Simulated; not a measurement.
System: YS, space group Fm-3m (No. 225).

Structure:
```yaml
crystal:
  lattice:
    - [0.00000, 2.76490, 2.76490]
    - [2.76490, 0.00000, 2.76490]
    - [2.76490, 2.76490, 0.00000]
  atoms:
    - { symbol: Y, position: [0.50000, 0.50000, 0.50000] }
    - { symbol: S, position: [0.00000, 0.00000, 0.00000] }
```

Method: elements put in turn on all sites of one element of the given relaxed cell, each crystal relaxed again keeping its symmetry; energy over elements is per atom, over the elements' standard states; plane waves with PAW datasets, Γ-centred k mesh; energies extrapolated to zero smearing. Level: PBE, no spin polarisation.

```
    setting   value
wave cutoff  420 eV
```

Describe the result: the formation energies of the crystals made by putting other elements on the sites of S. The cases: Cl; Te; Se.

The lowest is Se, at −1.7814 eV/atom; the next, Te, is 0.4590 eV/atom higher.

| element in place of S | formation energy (eV/atom) | volume per atom (Å³) |
| --- | --- | --- |
| Cl | −1.0763 | 21.82 |
| Te | −1.3224 | 29.34 |
| Se | −1.7814 | 24.03 |

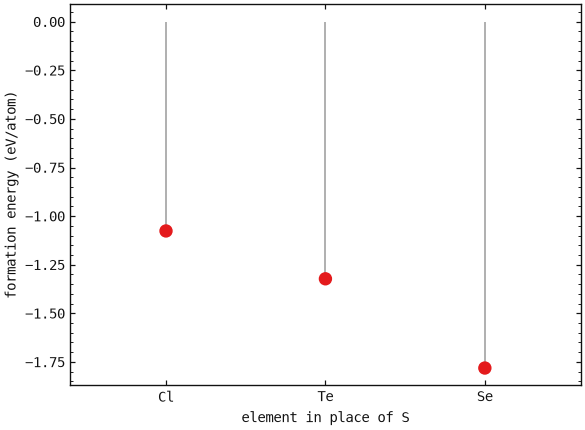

Keep in mind: no spin polarisation, a magnetic state may lie lower; odd electron count without spin.

Time and hardware: 4 timed runs behind this (PBE cell relaxation; inputs of 2 atoms) took 16 to 25 s of wall time each, on one thread of Arm Neoverse V1 (where recorded). Some hosts were shared, so the times are rough. The program was a development build.
